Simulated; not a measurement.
# Geometry relaxation, with input and output: CaC2 (part 1 of 2)

CaC2 (6 atoms in the cell), computed with DFT, LDA, plane waves, PAW, no spin polarisation.

The structure derives from a Materials Project entry. The geometry comes from this level: PBE. Figures and captions count atoms from 1; the log counts them from 0 in places.

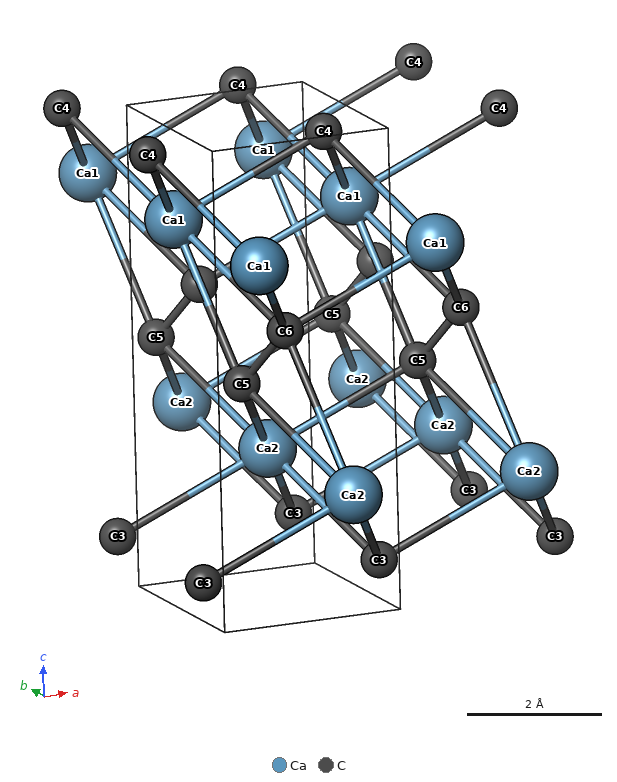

Fig. 1: The structure as given in the input (ball-and-stick view of the cell of the calculation, repeated 2 × 2 × 1, seen slightly off an axis; atoms are numbered from 1 in the order of the input). An atom can appear more than once, as a periodic image. Near neighbours in the periodic cell (some may lie outside the picture): Ca has 8 C at 2.62 to 2.75 Å; C has 1 C at 1.26 Å and 4 Ca at 2.62 to 2.75 Å.

### Input file
```yaml
crystal:
  lattice:
    - [3.7854384987, 0.0429904161, -0.1104931906]
    - [1.8455656797, 3.6445767726, -0.1456872625]
    - [0.2075091213, 0.8459782064, 7.1981084215]
  atoms:
    - { symbol: Ca, position: [0.2500504187, 1.0000003621, 0.749997245] }
    - { symbol: Ca, position: [0.7499495813, -3.621e-07, 0.250002755] }
    - { symbol: C, position: [0.064891262, 0.3713852858, 0.0643215457] }
    - { symbol: C, position: [0.935108738, 0.6286147142, 0.9356784543] }
    - { symbol: C, position: [0.4349952942, 0.6286095821, 0.4356763334] }
    - { symbol: C, position: [0.5650047058, 0.3713904179, 0.5643236666] }
kpoints:
  mp_grid: { grid: [8, 6, 4] }
hamiltonian:
  xc: lda
scf:
  occupations: { method: fermi_dirac, width: 0.02 }
relax:
  f_tol: 0.005
  cell: {}
output:
  write_density: true
  write_potential: true
  elf: true
  volumetric_format: npy
```

Machine: 4 threads of Arm Neoverse V1, 24 GiB of memory available, shared host.

Launched with:
```bash
dft run input.yaml --threads 4 --pin off --max-ram 5529MiB --backend cpu --events-out ev --progress --plain --runs-dir out
```

### Log
```
Engine: dft, aarch64-unknown-linux-gnu
Pseudopotentials: kind: paw
Pseudopotential: Ca, paw, valence charge 10, recommended cutoff 420 eV (normal), Ca.paw
Pseudopotential: C, paw, valence charge 4, recommended cutoff 420 eV (normal), C.paw
Functional definition: SPW92
  exchange = slater_x
  correlation = pw_c
Crystal: 6 atoms, lattice volume = 99.113 Å³
Basis set: ecut = 420 eV, 1933 PW (Γ)
Bands: 24, of which v1, the nominal top of the filled ones, is band 18 counted from 1 (17 counted from 0)
Symmetry: 2 space group operations
Space group: P-1 (ITA 2), of the structure as read, at distance tolerance 4.6e-5 Å
k-points: 100 of 192
Non-local potential: Ca, projectors of the file, l = 0: 3, l = 1: 2, l = 2: 2
Non-local potential: C, projectors of the file, l = 0: 2, l = 1: 2, l = 2: 1
PAW form: soft (Blöchl's): semilocal exchange-correlation on the pseudo side does not see the compensation charge
PAW frozen core: Ca, regenerated for the run's functional, and the local potential with it (the file was generated under x = pbe(κ = 0.804, μ = 0.2195149727645171), c = pbe(β = 0.06672455060314922))
PAW frozen core: C, regenerated for the run's functional, and the local potential with it (the file was generated under x = pbe(κ = 0.804, μ = 0.2195149727645171), c = pbe(β = 0.06672455060314922))
PAW one-centre angular grid: Ca, 110 points (default); XC on 64 Gauss nodes
PAW one-centre angular grid: C, 110 points (default); XC on 64 Gauss nodes
Initial density: superposition of atomic densities (neutral atoms: chi_scale 0, normalization atom), corrected by the library's trained network
Initial wavefunctions: pseudopotential atomic-orbital guess
Functional: x = slater, c = lda
SCF iter   1: F=—  HF=-4516.553476 eV  |F-HF|=—  |Δ(HF+E_count)|=         —  Δρ=6.87e-3  dr2=4.75e-2  ethr=1.77e-3  ⟨swp⟩=9.4  Hψ=14219  notcnv=0  defer=1
preconditioner: auto → Resta (q_TF=auto, 2.305 Å⁻¹)  ε∞=3.1  [insulator: Δε(μ)=2.190 eV  Ē_g=14.532 eV  σ=0.020 eV  W_gap=1.00  n_scr=22 (ndim 8)  ℏωp=21.1 eV  f_vac=0.000  D(μ)=0.00/eV (n_scr^D=0)  ε∞_Penn≈3.1]
SCF iter   2: F=—  HF=-4516.539536 eV  |F-HF|=—  |Δ(HF+E_count)|=   1.39e-2  Δρ=3.30e-3  dr2=8.96e-3  ethr=1.32e-4  ⟨swp⟩=2.3  Hψ=4340  notcnv=0  defer=168
SCF iter   3: F=—  HF=-4516.536897 eV  |F-HF|=—  |Δ(HF+E_count)|=   2.64e-3  Δρ=6.55e-4  dr2=3.19e-4  ethr=2.49e-5  ⟨swp⟩=2.0  Hψ=3464  notcnv=0  defer=168
SCF iter   4: F=—  HF=-4516.536902 eV  |F-HF|=—  |Δ(HF+E_count)|=   5.35e-6  Δρ=9.61e-5  dr2=8.24e-6  ethr=8.85e-7  ⟨swp⟩=2.1  Hψ=3743  notcnv=0  defer=168
SCF iter   5: F=—  HF=-4516.536906 eV  |F-HF|=—  |Δ(HF+E_count)|=   3.61e-6  Δρ=1.80e-5  dr2=3.71e-7  ethr=2.29e-8  ⟨swp⟩=1.1  Hψ=2410  notcnv=0  defer=168
SCF iter   6: F=-4516.536906 eV  HF=-4516.536906 eV  |F-HF|=2.09e-9  |Δ(HF+E_count)|=   1.85e-7  Δρ=2.25e-6  dr2=4.95e-9  ethr=2.78e-10  ⟨swp⟩=9.2  Hψ=14126  notcnv=0
SCF 1 converged in 6 iterations: F = -4516.536906 eV  dr2 = 4.95e-9
  greatest PAW one-centre occupation: 0.996 electrons in one spin orbital (limit 2), on the Ca atom at site 1 (counted from 0), in its partial waves of l = 0
relax step   1: F+E_penalty+E_count = -4516.53690575 eV  Δ(F+E_penalty+E_count) = +0.000e0 eV  max|allowed force component| = 2.774e-1 eV/Å  Δτ_max = 0.0000 Å  P = -5.122 GPa  Ω = 99.113 Å³  (6 SCF iters, dr2 threshold 1.00e-7 eV, accepted)
Crystal: 6 atoms, lattice volume = 86.961 Å³
Basis set: ecut = 420 eV, 1695 PW (Γ)
Initial density: handed on by an earlier stage of this run
Initial wavefunctions: those handed on with the density
iter 1 solved again at ethr=3.68e-4 eV; its pass at ethr=3.10e-3 eV (dr2=1.33e-1 eV) is discarded
SCF iter   1: F=—  HF=-4516.667582 eV  |F-HF|=—  |Δ(HF+E_count)|=         —  Δρ=1.16e-2  dr2=1.31e-1  ethr=3.68e-4  ⟨swp⟩=1.2  Hψ=15315  notcnv=0
preconditioner: auto → Resta (q_TF=auto, 2.355 Å⁻¹)  ε∞=3.3  [insulator: Δε(μ)=2.025 eV  Ē_g=14.700 eV  σ=0.020 eV  W_gap=1.00  n_scr=22 (ndim 8)  ℏωp=22.5 eV  f_vac=0.000  D(μ)=0.00/eV (n_scr^D=0)  ε∞_Penn≈3.3]
SCF iter   2: F=—  HF=-4516.626083 eV  |F-HF|=—  |Δ(HF+E_count)|=   4.15e-2  Δρ=4.93e-3  dr2=2.53e-2  ethr=3.64e-4  ⟨swp⟩=2.0  Hψ=3620  notcnv=0
SCF iter   3: F=—  HF=-4516.616862 eV  |F-HF|=—  |Δ(HF+E_count)|=   9.22e-3  Δρ=1.28e-3  dr2=2.01e-3  ethr=7.03e-5  ⟨swp⟩=2.0  Hψ=4003  notcnv=0
SCF iter   4: F=—  HF=-4516.616305 eV  |F-HF|=—  |Δ(HF+E_count)|=   5.57e-4  Δρ=2.21e-4  dr2=5.51e-5  ethr=5.58e-6  ⟨swp⟩=2.9  Hψ=3547  notcnv=0
SCF iter   5: F=—  HF=-4516.616308 eV  |F-HF|=—  |Δ(HF+E_count)|=   2.65e-6  Δρ=6.50e-5  dr2=3.07e-6  ethr=1.53e-7  ⟨swp⟩=2.5  Hψ=4182  notcnv=0
SCF iter   6: F=-4516.616308 eV  HF=-4516.616308 eV  |F-HF|=2.68e-9  |Δ(HF+E_count)|=   8.96e-7  Δρ=7.27e-6  dr2=3.93e-8  ethr=1.67e-9  ⟨swp⟩=9.9  Hψ=15412  notcnv=0
SCF 2 converged in 6 iterations: F = -4516.616308 eV  dr2 = 3.93e-8
relax step   2: F+E_penalty+E_count = -4516.61630841 eV  Δ(F+E_penalty+E_count) = -7.940e-2 eV  max|allowed force component| = 2.836e-1 eV/Å  Δτ_max = 0.0196 Å  P = +3.687 GPa  Ω = 86.961 Å³  energy of the carried Pulay correction = +2.085e-2 eV  (6 SCF iters, dr2 threshold 6.00e-7 eV, accepted)
Crystal: 6 atoms, lattice volume = 92.182 Å³
Basis set: ecut = 420 eV, 1797 PW (Γ)
iter 1 solved again at ethr=6.67e-5 eV; its pass at ethr=3.10e-3 eV (dr2=2.40e-2 eV) is discarded
SCF iter   1: F=—  HF=-4516.675166 eV  |F-HF|=—  |Δ(HF+E_count)|=         —  Δρ=4.82e-3  dr2=2.37e-2  ethr=6.67e-5  ⟨swp⟩=1.6  Hψ=14935  notcnv=0
preconditioner: auto → Resta (q_TF=auto, 2.333 Å⁻¹)  ε∞=3.2  [insulator: Δε(μ)=2.014 eV  Ē_g=14.586 eV  σ=0.020 eV  W_gap=1.00  n_scr=22 (ndim 8)  ℏωp=21.9 eV  f_vac=0.000  D(μ)=0.00/eV (n_scr^D=0)  ε∞_Penn≈3.2]
SCF iter   2: F=—  HF=-4516.668184 eV  |F-HF|=—  |Δ(HF+E_count)|=   6.98e-3  Δρ=2.25e-3  dr2=5.65e-3  ethr=6.60e-5  ⟨swp⟩=2.1  Hψ=3623  notcnv=0
SCF iter   3: F=—  HF=-4516.666263 eV  |F-HF|=—  |Δ(HF+E_count)|=   1.92e-3  Δρ=5.40e-4  dr2=3.86e-4  ethr=1.57e-5  ⟨swp⟩=2.6  Hψ=4331  notcnv=0
SCF iter   4: F=—  HF=-4516.666176 eV  |F-HF|=—  |Δ(HF+E_count)|=   8.68e-5  Δρ=1.11e-4  dr2=1.24e-5  ethr=1.07e-6  ⟨swp⟩=2.9  Hψ=3779  notcnv=0
SCF iter   5: F=—  HF=-4516.666178 eV  |F-HF|=—  |Δ(HF+E_count)|=   1.87e-6  Δρ=2.81e-5  dr2=6.65e-7  ethr=3.45e-8  ⟨swp⟩=2.6  Hψ=3780  notcnv=0
SCF iter   6: F=-4516.666179 eV  HF=-4516.666179 eV  |F-HF|=2.05e-10  |Δ(HF+E_count)|=   2.32e-7  Δρ=3.15e-6  dr2=8.27e-9  ethr=1.67e-9  ⟨swp⟩=9.5  Hψ=14212  notcnv=0
SCF 3 converged in 6 iterations: F = -4516.666179 eV  dr2 = 8.27e-9
relax step   3: F+E_penalty+E_count = -4516.66617857 eV  Δ(F+E_penalty+E_count) = -4.987e-2 eV  max|allowed force component| = 9.387e-3 eV/Å  Δτ_max = 0.0138 Å  P = -0.413 GPa  Ω = 92.182 Å³  energy of the carried Pulay correction = +1.157e-2 eV  (6 SCF iters, dr2 threshold 6.00e-7 eV, accepted)
Crystal: 6 atoms, lattice volume = 91.677 Å³
Basis set: ecut = 420 eV, 1787 PW (Γ)
iter 1 solved again at ethr=6.93e-7 eV; its pass at ethr=3.10e-3 eV (dr2=2.49e-4 eV) is discarded
SCF iter   1: F=—  HF=-4516.668025 eV  |F-HF|=—  |Δ(HF+E_count)|=         —  Δρ=5.03e-4  dr2=2.18e-4  ethr=6.93e-7  ⟨swp⟩=2.3  Hψ=15033  notcnv=0
preconditioner: auto → Resta (q_TF=auto, 2.335 Å⁻¹)  ε∞=3.3  [insulator: Δε(μ)=2.062 eV  Ē_g=14.622 eV  σ=0.020 eV  W_gap=1.00  n_scr=22 (ndim 8)  ℏωp=21.9 eV  f_vac=0.000  D(μ)=0.00/eV (n_scr^D=0)  ε∞_Penn≈3.3]
SCF iter   2: F=—  HF=-4516.667961 eV  |F-HF|=—  |Δ(HF+E_count)|=   6.36e-5  Δρ=2.39e-4  dr2=5.12e-5  ethr=6.06e-7  ⟨swp⟩=2.2  Hψ=3115  notcnv=0
SCF iter   3: F=—  HF=-4516.667943 eV  |F-HF|=—  |Δ(HF+E_count)|=   1.82e-5  Δρ=6.01e-5  dr2=4.61e-6  ethr=1.42e-7  ⟨swp⟩=2.8  Hψ=4302  notcnv=0
SCF iter   4: F=-4516.667941 eV  HF=-4516.667942 eV  |F-HF|=7.43e-9  |Δ(HF+E_count)|=   1.20e-6  Δρ=1.34e-5  dr2=1.71e-7  ethr=1.67e-9  ⟨swp⟩=8.0  Hψ=15572  notcnv=0
SCF 4 converged in 4 iterations: F = -4516.667941 eV  dr2 = 1.71e-7
relax step   4: F+E_penalty+E_count = -4516.66794150 eV  Δ(F+E_penalty+E_count) = -1.763e-3 eV  max|allowed force component| = 4.775e-3 eV/Å  Δτ_max = 0.0017 Å  P = -0.039 GPa  Ω = 91.677 Å³  energy of the carried Pulay correction = +1.244e-2 eV  (4 SCF iters, dr2 threshold 6.00e-7 eV, accepted)
Crystal: 6 atoms, lattice volume = 91.597 Å³
iter 1 solved again at ethr=6.96e-8 eV; its pass at ethr=3.10e-3 eV (dr2=2.51e-5 eV) is discarded
SCF iter   1: F=—  HF=-4516.668114 eV  |F-HF|=—  |Δ(HF+E_count)|=         —  Δρ=1.54e-4  dr2=1.98e-5  ethr=6.96e-8  ⟨swp⟩=3.0  Hψ=15136  notcnv=0
preconditioner: auto → Resta (q_TF=auto, 2.335 Å⁻¹)  ε∞=3.3  [insulator: Δε(μ)=2.055 eV  Ē_g=14.619 eV  σ=0.020 eV  W_gap=1.00  n_scr=22 (ndim 8)  ℏωp=21.9 eV  f_vac=0.000  D(μ)=0.00/eV (n_scr^D=0)  ε∞_Penn≈3.3]
SCF iter   2: F=—  HF=-4516.668109 eV  |F-HF|=—  |Δ(HF+E_count)|=   5.24e-6  Δρ=6.30e-5  dr2=2.47e-6  ethr=5.50e-8  ⟨swp⟩=2.0  Hψ=3200  notcnv=0
SCF iter   3: F=—  HF=-4516.668107 eV  |F-HF|=—  |Δ(HF+E_count)|=   1.14e-6  Δρ=1.93e-5  dr2=2.74e-7  ethr=6.86e-9  ⟨swp⟩=2.2  Hψ=3223  notcnv=0
SCF iter   4: F=-4516.668107 eV  HF=-4516.668107 eV  |F-HF|=1.03e-10  |Δ(HF+E_count)|=   2.63e-8  Δρ=2.33e-6  dr2=5.43e-9  ethr=5.06e-11  ⟨swp⟩=7.1  Hψ=14889  notcnv=0
SCF 5 converged in 4 iterations: F = -4516.668107 eV  dr2 = 5.43e-9
relax step   5: F+E_penalty+E_count = -4516.66810734 eV  Δ(F+E_penalty+E_count) = -1.658e-4 eV  max|allowed force component| = 1.644e-3 eV/Å  Δτ_max = 0.0005 Å  P = +0.012 GPa  Ω = 91.597 Å³  energy of the carried Pulay correction = +1.258e-2 eV  (4 SCF iters, dr2 threshold 1.82e-8 eV, accepted)
Initial wavefunctions: pseudopotential atomic-orbital guess (no wavefunctions were taken with the density)
iter 1 solved again at ethr=2.86e-7 eV; its pass at ethr=3.10e-3 eV (dr2=1.03e-4 eV) is discarded
SCF iter   1: F=—  HF=-4516.659110 eV  |F-HF|=—  |Δ(HF+E_count)|=         —  Δρ=2.68e-4  dr2=1.01e-5  ethr=2.86e-7  ⟨swp⟩=3.1  Hψ=20456  notcnv=0
preconditioner: auto → Resta (q_TF=auto, 2.335 Å⁻¹)  ε∞=3.3  [insulator: Δε(μ)=2.053 eV  Ē_g=14.619 eV  σ=0.020 eV  W_gap=1.00  n_scr=22 (ndim 8)  ℏωp=21.9 eV  f_vac=0.000  D(μ)=0.00/eV (n_scr^D=0)  ε∞_Penn≈3.3]
SCF iter   2: F=—  HF=-4516.659114 eV  |F-HF|=—  |Δ(HF+E_count)|=   4.08e-6  Δρ=1.36e-4  dr2=2.05e-6  ethr=2.80e-8  ⟨swp⟩=2.1  Hψ=3148  notcnv=0
SCF iter   3: F=—  HF=-4516.659115 eV  |F-HF|=—  |Δ(HF+E_count)|=   8.60e-7  Δρ=1.90e-5  dr2=4.70e-8  ethr=5.70e-9  ⟨swp⟩=1.0  Hψ=2400  notcnv=0
SCF iter   4: F=—  HF=-4516.659115 eV  |F-HF|=—  |Δ(HF+E_count)|=   2.73e-8  Δρ=7.54e-7  dr2=2.33e-10  ethr=1.31e-10  ⟨swp⟩=2.0  Hψ=3322  notcnv=0
SCF iter   5: F=-4516.659115 eV  HF=-4516.659115 eV  |F-HF|=3.64e-12  |Δ(HF+E_count)|=  7.19e-11  Δρ=1.67e-7  dr2=1.58e-11  ethr=1.00e-12  ⟨swp⟩=7.2  Hψ=11282  notcnv=0
SCF 6 converged in 5 iterations: F = -4516.659115 eV  dr2 = 1.58e-11
relax step   6: F+E_penalty+E_count = -4516.65911453 eV  Δ(F+E_penalty+E_count) = +8.993e-3 eV  max|allowed force component| = 1.972e-3 eV/Å  Δτ_max = 0.0000 Å  P = -0.128 GPa  Ω = 91.597 Å³  stress off target by 1.58e-1 GPa  SCF on the basis re-selected at this cell (its energy is not comparable with the rows above)  (5 SCF iters)
basis re-selected at this cell: Δ(F+E_penalty+E_count) = +8.993e-3 eV, ΔP = -0.140 GPa vs the last step (what re-selecting the basis moved, of the pressure what is left beyond the Pulay correction that the steps carried, after the strain that the cell walked since its last selection, with what the two solves' SCF thresholds leave and, on support functions, any second-order correction that the steps lacked; it is no measure of the basis error at this ecutwfc). The dense FFT grid was sized anew with the basis: this SCF ran on 25×27×48 points, the steps before it on 27×30×50, so part of this shift can come from that change (see relax.cell in the input reference). This SCF's stress stands 1.58e-1 GPa from its target on what of the cell is left free (relax.cell.stress_tol is 5.00e-2 GPa) and its largest allowed force component is 1.97e-3 eV/Å (relax.f_tol is 5.00e-3 eV/Å): not within both, so this SCF does not close the relaxation
Crystal: 6 atoms, lattice volume = 91.429 Å³
iter 1 solved again at ethr=9.73e-8 eV; its pass at ethr=3.10e-3 eV (dr2=3.50e-5 eV) is discarded
SCF iter   1: F=—  HF=-4516.659496 eV  |F-HF|=—  |Δ(HF+E_count)|=         —  Δρ=1.71e-4  dr2=2.94e-5  ethr=9.73e-8  ⟨swp⟩=2.9  Hψ=14382  notcnv=0
preconditioner: auto → Resta (q_TF=auto, 2.336 Å⁻¹)  ε∞=3.3  [insulator: Δε(μ)=2.049 eV  Ē_g=14.621 eV  σ=0.020 eV  W_gap=1.00  n_scr=22 (ndim 8)  ℏωp=22.0 eV  f_vac=0.000  D(μ)=0.00/eV (n_scr^D=0)  ε∞_Penn≈3.3]
SCF iter   2: F=—  HF=-4516.659487 eV  |F-HF|=—  |Δ(HF+E_count)|=   9.05e-6  Δρ=7.20e-5  dr2=5.37e-6  ethr=8.17e-8  ⟨swp⟩=2.0  Hψ=3114  notcnv=0
SCF iter   3: F=—  HF=-4516.659485 eV  |F-HF|=—  |Δ(HF+E_count)|=   1.93e-6  Δρ=2.01e-5  dr2=5.21e-7  ethr=1.49e-8  ⟨swp⟩=2.9  Hψ=4247  notcnv=0
SCF iter   4: F=-4516.659485 eV  HF=-4516.659485 eV  |F-HF|=7.69e-10  |Δ(HF+E_count)|=   1.41e-7  Δρ=3.59e-6  dr2=1.45e-8  ethr=1.74e-10  ⟨swp⟩=7.0  Hψ=14751  notcnv=0
SCF 7 converged in 4 iterations: F = -4516.659485 eV  dr2 = 1.45e-8
relax step   7: F+E_penalty+E_count = -4516.65948506 eV  Δ(F+E_penalty+E_count) = -3.705e-4 eV  max|allowed force component| = 3.555e-4 eV/Å  Δτ_max = 0.0004 Å  P = -0.002 GPa  Ω = 91.429 Å³  energy of the carried Pulay correction = +2.961e-4 eV  (4 SCF iters, dr2 threshold 6.26e-8 eV, accepted)
iter 1 solved again at ethr=3.09e-7 eV; its pass at ethr=3.10e-3 eV (dr2=1.11e-4 eV) is discarded
SCF iter   1: F=—  HF=-4516.659226 eV  |F-HF|=—  |Δ(HF+E_count)|=         —  Δρ=8.14e-6  dr2=2.32e-8  ethr=3.09e-7  ⟨swp⟩=3.1  Hψ=20469  notcnv=0
eigensolver tolerance schedule: the retry pair's looser diagonalisation over-reported the residual by 4804.93 of it (diagonalisation noise at 0.92 of the residual, at the tolerance the schedule requests for it); recorded, not acted on — ethr = c·dr2/N_el stays at c = 1.0e-1
preconditioner: auto → Resta (q_TF=auto, 2.336 Å⁻¹)  ε∞=3.3  [insulator: Δε(μ)=2.047 eV  Ē_g=14.620 eV  σ=0.020 eV  W_gap=1.00  n_scr=22 (ndim 8)  ℏωp=22.0 eV  f_vac=0.000  D(μ)=0.00/eV (n_scr^D=0)  ε∞_Penn≈3.3]
SCF iter   2: F=—  HF=-4516.659225 eV  |F-HF|=—  |Δ(HF+E_count)|=   8.35e-7  Δρ=4.28e-6  dr2=7.63e-9  ethr=6.44e-11  ⟨swp⟩=3.2  Hψ=4915  notcnv=0
SCF iter   3: F=—  HF=-4516.659225 eV  |F-HF|=—  |Δ(HF+E_count)|=   1.91e-9  Δρ=6.30e-7  dr2=4.89e-10  ethr=2.12e-11  ⟨swp⟩=1.1  Hψ=2414  notcnv=0
SCF iter   4: F=-4516.659225 eV  HF=-4516.659225 eV  |F-HF|=9.09e-13  |Δ(HF+E_count)|=  2.36e-11  Δρ=1.84e-7  dr2=1.72e-11  ethr=1.00e-12  ⟨swp⟩=5.1  Hψ=12339  notcnv=0
SCF 8 converged in 4 iterations: F = -4516.659225 eV  dr2 = 1.72e-11
relax step   8: F+E_penalty+E_count = -4516.65922488 eV  Δ(F+E_penalty+E_count) = +2.602e-4 eV  max|allowed force component| = 3.932e-4 eV/Å  Δτ_max = 0.0000 Å  P = -0.004 GPa  Ω = 91.429 Å³  stress off target by 5.53e-3 GPa  SCF on the basis re-selected at this cell (its energy is not comparable with the rows above)  (4 SCF iters)
```

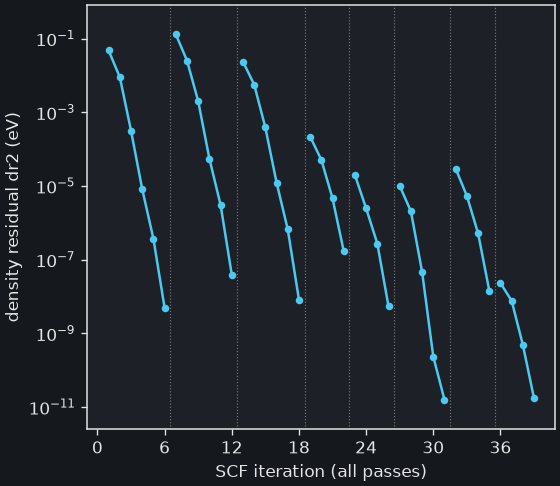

Fig. 2: Convergence of the self-consistent field: density residual dr2 against the SCF iteration. The dotted lines part the SCF passes of the relaxation: geometry steps, rejected trials and re-solves on a re-selected basis. The 8 passes take 4 to 6 iterations each, 39 in all.

Run time: the LDA relaxation behind this (6 atoms in its input) took 22 s of wall time on 4 threads of Arm Neoverse V1. The machine was shared, and the program was a development build.
